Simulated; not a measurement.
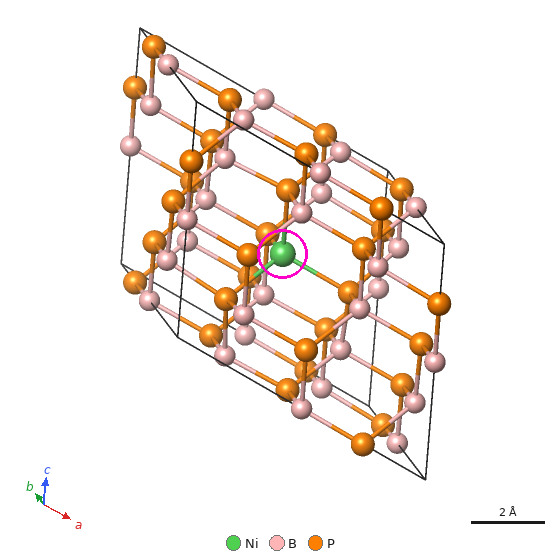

View slightly off an axis, drawn as a ball-and-stick model. The frame is the supercell; atoms at its boundary are shown with their periodic copies. The host is BP, in a cell of 32 sites, and the cell is neutral. A ring marks the defect's site.

> Where does the cell differ from the host, and how?

Nickel on a boron site (a substitutional impurity). It is bonded to four P in a tetrahedral arrangement at about 2.1 Å.

The numbers come from DFT PBE, scalar-relativistic, plane waves, PAW, using E_cut = 420 eV, a 2×2×2 k-point grid, Gaussian smearing of 0.01 eV, collinear spins.

> Does a spin moment come with the defect?

Yes, a net moment of 3.0 μB per cell in this solution.

The atoms were relaxed in the host's cell with the program, DFT PBE, scalar-relativistic, plane waves, PAW.

Cost: a run of the PBE relaxation behind this (32 atoms in its input) took 53 s on 4 threads of Arm Neoverse V1, with a peak memory of 1.1 GiB. The machine was shared, so the time is rough. The program was a development build.
